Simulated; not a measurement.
Consider TiAl.

```xyz
2
Lattice="0.0000 0.0000 3.1791 3.1791 0.0000 0.0000 0.0000 3.1791 0.0000" Properties=species:S:1:pos:R:3 pbc="T T T"
Ti    0.0000    0.0000    0.0000
Al    1.5895    1.6345    1.5895
```

Space group P4mm; a structure from a database of computed crystals, not necessarily the ambient phase; changed on purpose from its base cell (one atom moved); computed without spin polarisation.

The calculation used an electronic-structure code, DFT PBE, scalar-relativistic, plane waves, PAW.

What will maps of the valence pseudo-density and electron localisation function show?

Ti–Al (2.73 Å): the density is about 0.2 e/Å³ at the midpoint; the ELF is about 0.25 at the midpoint: no localised pair shows between them.
Ti–Al (2.78 Å): ρ is about 0.19 e/Å³ halfway; the ELF is about 0.25 at the midpoint: no shared electron pair shows on this line.

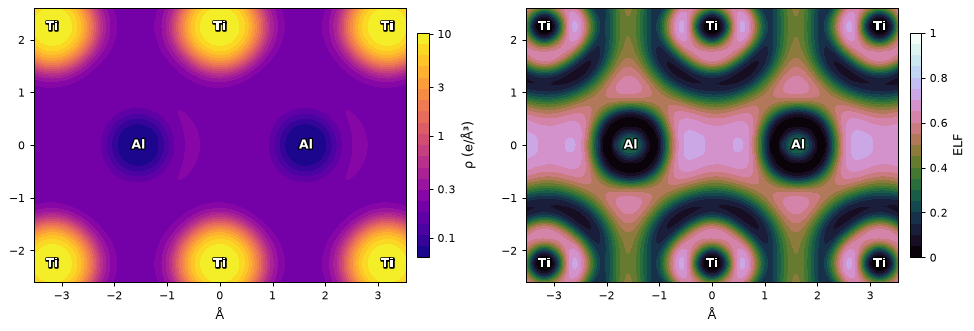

Computed valence pseudo-density and electron localisation function on the (110) plane of the conventional cell, in this order. 

Core electrons are frozen (PAW), and the valence fields are smoothed inside the atomic spheres.

Cost: the PBE single point behind this (2 atoms in its input) needed 16 s of wall time on one thread (processor not recorded). Launch command: `dft run input.yaml --threads 1 --pin off --max-ram 1331MiB --backend cpu --events-out ev --progress --plain --runs-dir out`. The program was a development build.
